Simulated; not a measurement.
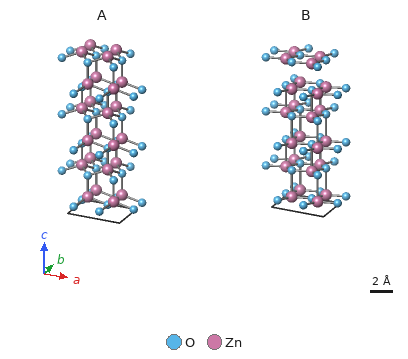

Two geometries of a slab of composition ZnO (cut from the P6_3mc phase), drawn at one scale. One is the start of a relaxation, the other its converged end. The picture is a ball-and-stick view of the 2 × 2 repeat of the cell, outlined in the plane, without the vacuum, seen slightly off an axis.

All numbers below come from an electronic-structure code, DFT PBE, scalar-relativistic, plane waves, PAW. Settings: plane-wave cutoff 420 eV; k-point mesh 9 × 9 × 1; occupations gaussian; smearing width 0.05 eV; no spin polarisation; dipole correction; atoms relaxed in a fixed cell; force threshold 0.02 eV/Å; at most 60 steps.

### Which geometry has the lower energy?

Structure B is the relaxed one. Case: (0 0 1) slab, atoms relaxed. The slab is the (0 0 1) face of ZnO. The atom that moves furthest relative to the layer's centre is a Zn atom (0.65 Å along the normal (−c)). By element the largest moves are Zn 0.65 Å, O 0.59 Å. The cell doesn't change. Near-neighbour distances that change, for instance: O–Zn 2.007 → 2.549 Å, O–Zn 2.007 → 2.523 Å, O–Zn 2.007 → 2.487 Å, O–Zn 1.999 → 1.893 Å. Bond angles that change, for instance: Zn–O–Zn 110.3° → 120.0°, O–Zn–O 110.3° → 120.0°. The energy falls by 0.583 eV per cell of the calculation in 9 accepted moves (12 points after the start). The largest force component goes from 1.4 to 0.012 eV/Å. The line search rejected the trial steps at points 5, 8, 10 of the run, counted from 0.

The PBE relaxation behind this (12 atoms in its input) took 8.4 min of wall time on one thread of Arm Neoverse V2, with a peak memory of 0.52 GiB. Command: `dft run input.yaml --threads 1 --pin off --max-ram 2560MiB --backend cpu --events-out ev --progress --plain --runs-dir out`. The host was shared, so the time is rough. The program was a development build.
